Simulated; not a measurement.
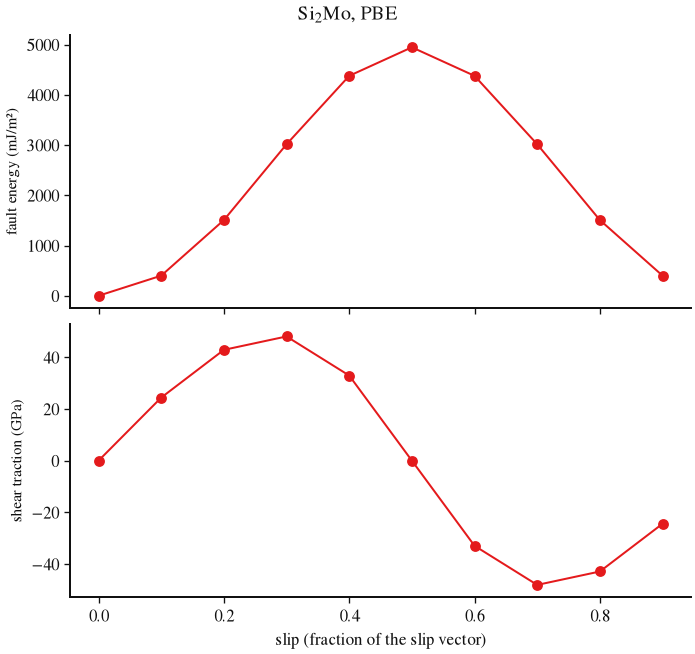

The picture above shows the fault energy and shear traction against slip for Si₂Mo, space group I4/mmm (No. 139).

Structure:
```yaml
crystal:
  lattice:
    - [-3.21685, 0.00000, 0.00000]
    - [0.00000, -3.21685, 0.00000]
    - [0.00000, 0.00000, 15.74604]
  atoms:
    - { symbol: Si, position: [0.50000, 0.50000, 0.29255] }
    - { symbol: Si, position: [0.00000, 0.00000, 0.04255] }
    - { symbol: Si, position: [0.50000, 0.50000, 0.79255] }
    - { symbol: Si, position: [0.00000, 0.00000, 0.54255] }
    - { symbol: Si, position: [0.50000, 0.50000, 0.45745] }
    - { symbol: Si, position: [0.00000, 0.00000, 0.20745] }
    - { symbol: Si, position: [0.50000, 0.50000, 0.95745] }
    - { symbol: Si, position: [0.00000, 0.00000, 0.70745] }
    - { symbol: Mo, position: [0.00000, 0.00000, 0.37500] }
    - { symbol: Mo, position: [0.50000, 0.50000, 0.12500] }
    - { symbol: Mo, position: [0.00000, 0.00000, 0.87500] }
    - { symbol: Mo, position: [0.50000, 0.50000, 0.62500] }
```

Calculation: rigid slide of a crystal across a plane by tilting cell vector c, one fault a cell, unrelaxed, by plane-wave density functional theory with PAW datasets, free energies less that of the undisturbed cell; scalar-relativistic. Level: PBE, no spin polarisation.

- wave cutoff: 420 eV
- k mesh: 14×14×3
- occupations: Gaussian
- smearing width: 0.15 eV
- k shift: (0, 0, 0) (mesh steps)
- start: relaxed
- height of the cut: 0 (fraction of cell vector c)
- slip vector: (1, 0) (multiples of cell vectors a and b)

The points at slip 0.6, 0.7, 0.8 and 0.9 follow from computed ones by symmetry.

How high is the barrier to slip, and is there a metastable fault?

Answer. The highest fault energy among the points, a lower bound to the barrier to rigid slip along this vector, is 4950 mJ/m² at slip 0.5; no local minimum, hence no metastable fault, shows among the points.

What does the shear traction do across the range?

Answer. It goes from 0.00 GPa at slip 0.0 to −24.40 GPa at 0.9, not monotonically, with a high of 48.07 GPa at 0.3 and a low of −48.07 GPa at 0.7.

What does the calculation give for the spacing at cut?

Answer. 1.34 Å.

Timing: 6 of the runs behind this (PBE single point; inputs of 12 atoms) took 11 to 63 s of wall time each (median 44 s), on 2 threads of virtual AMD Turin (Zen 5). Launch command: `dft run input.yaml --threads 2 --pin off --max-ram 5120MiB --backend cpu --events-out ev --progress --plain --runs-dir out`. The hosts were shared, and the program was a development build.
